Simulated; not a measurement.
System: In₂O₃, space group R-3c (No. 167).

Structure:
```
CELL_PARAMETERS angstrom
2.73089 1.57668 4.79072
-2.73089 1.57668 4.79072
0.00000 -3.15336 4.79072
ATOMIC_POSITIONS crystal
In 0.35768 0.35768 0.35768
In 0.14232 0.14232 0.14232
In 0.64232 0.64232 0.64232
In 0.85768 0.85768 0.85768
O 0.54553 0.95447 0.25000
O 0.25000 0.54553 0.95447
O 0.95447 0.25000 0.54553
O 0.45447 0.04553 0.75000
O 0.75000 0.45447 0.04553
O 0.04553 0.75000 0.45447
```

Displacement pattern for amplitude 1 (x, y, z for each atom, in the order of the cell):
```tsv
atom	x	y	z
In1	0.00	0.00	1.00
In2	0.00	0.00	1.00
In3	0.00	0.00	-1.00
In4	0.00	0.00	-1.00
O5	0.00	0.31	0.17
O6	-0.27	-0.16	0.17
O7	0.27	-0.16	0.17
O8	0.00	-0.31	-0.17
O9	0.27	0.16	-0.17
O10	-0.27	0.16	-0.17
```

Calculation: a normal mode of the cell frozen into a crystal at growing amplitude, by plane-wave density functional theory with PAW datasets, free energies less that of the undisturbed cell; scalar-relativistic. Level: LDA, no spin polarisation.

| setting | value |
| --- | --- |
| wave cutoff | 420 eV |
| k mesh | 6×6×6 |
| occupations | Gaussian |
| smearing width | 0.05 eV |
| k shift | (0, 0, 0) (mesh steps) |
| start | relaxed |

The points at mode amplitude −0.15, −0.05, 0.1 and 0.2 follow from computed ones by symmetry.

What does the calculation give for the energy change against mode amplitude? The mode amplitude takes the values −0.200, −0.150, −0.100, −0.050, 0.000, 0.025, 0.050, 0.075, 0.100, 0.125, 0.150, 0.175, 0.200 Å.

The energy rises on both sides of the starting structure, which is therefore the lowest of these points. The energy change is 563.1 meV/cell at mode amplitude −0.200 Å and 563.1 meV/cell at 0.200 Å; the lowest computed point is at mode amplitude 0.000 Å (0.0 meV/cell). The harmonic force constant k (E = k x²/2 near the start) is 28 eV/Å². The phonon wavenumber is 127 cm⁻¹.

```
mode amplitude, largest move (Å)  energy change (meV/cell)
                          -0.200                     563.1
                          -0.150                     316.0
                          -0.100                     140.2
                          -0.050                      35.0
                           0.000                       0.0
                           0.025                       8.8
                           0.050                      35.0
                           0.075                      78.8
                           0.100                     140.2
                           0.125                     219.3
                           0.150                     316.0
                           0.175                     430.6
                           0.200                     563.1
```

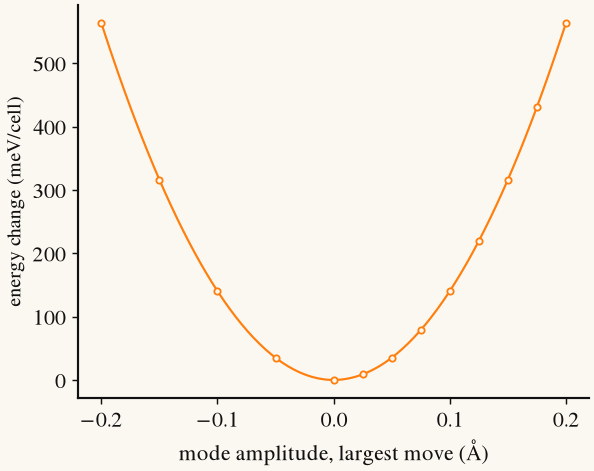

Timing: 8 of the runs behind this (LDA single point; inputs of 10 atoms) took 6.7 to 27 s of wall time each (median 6.8 s), on 2 threads of Arm Neoverse V2 or Intel Xeon at 2.5 GHz (Skylake/Cascade Lake). Launch command: `dft run input.yaml --threads 2 --pin off --max-ram 5120MiB --backend cpu --events-out ev --progress --plain --runs-dir out`. The hosts were shared with other jobs. The program was a development build.
